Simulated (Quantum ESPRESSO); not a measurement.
**LuHg: 7 runs along one coordinate**

System: LuHg (2 atoms in the cell).
Method: Kohn-Sham DFT of a periodic cell, PBE, SSSP 1.3 efficiency PBE, no spin polarisation (Quantum ESPRESSO 7.5).

The 7 runs differ only in the geometry, by an even scaling of the cell at fixed fractional positions. The structure derives from an entry of the Crystallography Open Database.

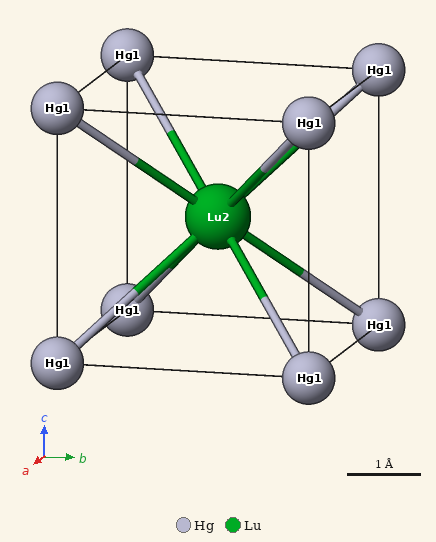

Figure 1. The structure of run 4 (ball-and-stick view of the cell of the calculation, seen slightly off an axis; atoms are numbered from 1 in the order of the input).

## Input of run 4
```
&CONTROL
  calculation = 'scf'
  prefix = 'pwscf'
  outdir = './tmp'
  pseudo_dir = './pseudo'
  tprnfor = .true.
  tstress = .true.
  disk_io = 'nowf'
/
&SYSTEM
  ibrav = 0
  nat = 2
  ntyp = 2
  ecutwfc = 60
  ecutrho = 440
  nbnd = 31
  occupations = 'smearing'
  smearing = 'fd'
  degauss = 0.00367493
/
&ELECTRONS
  conv_thr = 4d-10
  electron_maxstep = 120
  mixing_beta = 0.5
/
ATOMIC_SPECIES
Hg   200.5920 Hg_ONCV_PBE-1.0.oncvpsp.upf
Lu   174.9668 Lu.paw.z_25.atompaw.wentzcovitch.v1.2.upf
CELL_PARAMETERS angstrom
   3.6070000000    0.0000000000    0.0000000000
   0.0000000000    3.6070000000    0.0000000000
   0.0000000000    0.0000000000    3.6070000000
ATOMIC_POSITIONS crystal
Hg     0.0000000000    0.0000000000    0.0000000000
Lu     0.5000000000    0.5000000000    0.5000000000
K_POINTS automatic
7 7 7 0 0 0
```

Command:
```bash
OMP_NUM_THREADS=1 pw.x -in pw.in > pw.out
```

Run 3 differs from it as follows:
```diff
-   3.6070000000    0.0000000000    0.0000000000
-   0.0000000000    3.6070000000    0.0000000000
-   0.0000000000    0.0000000000    3.6070000000
+   3.5827912169    0.0000000000    0.0000000000
+   0.0000000000    3.5827912169    0.0000000000
+   0.0000000000    0.0000000000    3.5827912169
```

## Results, with one run withheld

| run | volume per atom (Å³) | free energy per atom, from the lowest run given (meV) | pressure (GPa) |
| --- | --- | --- | --- |
| 1 | 22.056 | 56.01 | 8.59 |
| 2 | 22.526 | 33.77 | 6.36 |
| 3 | 22.995 | ? | ? |
| 4 | 23.464 | 7.01 | 2.61 |
| 5 | 23.934 | 1.30 | 0.97 |
| 6 | 24.403 | 0.00 | −0.51 |
| 7 | 24.872 | 2.69 | −1.76 |

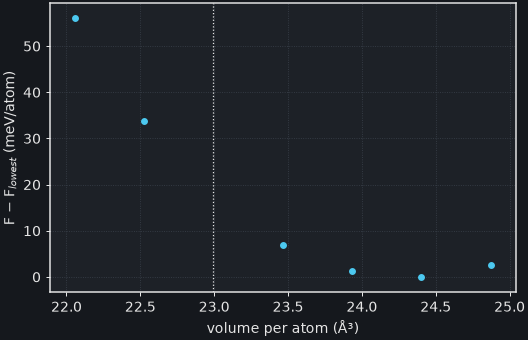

Figure 2. Free energy per atom of the runs given; the dotted line marks run 3.

Estimate the energy of run 3 from the others.

A cubic polynomial in V^(−2/3) (the Birch–Murnaghan form), fitted to the 6 runs given, misses them by at most 0.01 meV per atom. With x = V^(−2/3) − 0.12186 Å⁻², it reads F = 6.2889 + 4712.9 x + 8.7731e+05 x² + 1.6537e+06 x³ (meV per atom). At run 3 it gives 17.66 meV per atom, and the run itself gives 17.64. The slope of the fit gives a pressure −dF/dV of 4.54 GPa there, and the run prints 4.38 GPa. The two needn't agree exactly: the fit is approximate, and the printed stress carries an error of its own. The fit has its minimum at 24.313 Å³ per atom, where V d²F/dV² gives 71.8 GPa: the bulk modulus at this level, since symmetry fixes the shape and the positions.

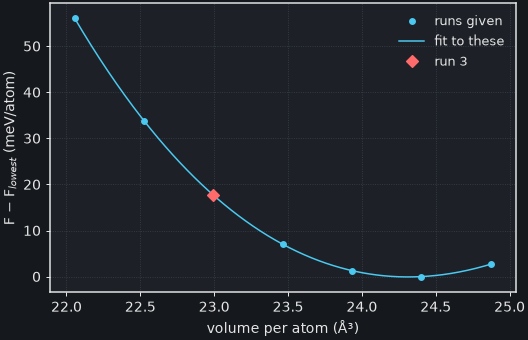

Figure 3. The fit and the withheld run.

## Some lines of the output (run 3)
```
[...]
     total energy              =   -1390.34633089 Ry
     total energy              =   -1390.36916532 Ry
     total energy              =   -1390.37175267 Ry
     total energy              =   -1390.37187660 Ry
     total energy              =   -1390.37189676 Ry
     total energy              =   -1390.37189842 Ry
     total energy              =   -1390.37189874 Ry
     total energy              =   -1390.37189882 Ry
     total energy              =   -1390.37189883 Ry
     the Fermi energy is    17.5588 ev
!    total energy              =   -1390.37189883 Ry
     The total energy is F=E-TS. E is the sum of the following terms:
     Computing stress (Cartesian axis) and pressure
          total   stress  (Ry/bohr**3)                   (kbar)     P=       43.83
```

Notes: Spin–orbit coupling is left out, which matters for Hg.

Cost: 7 timed runs behind this (PBE single point; inputs of 2 atoms) took 42 to 45 s of wall time each (median 43 s), on one thread of Arm Neoverse V2. The hosts were shared with other jobs, which can slow a run.
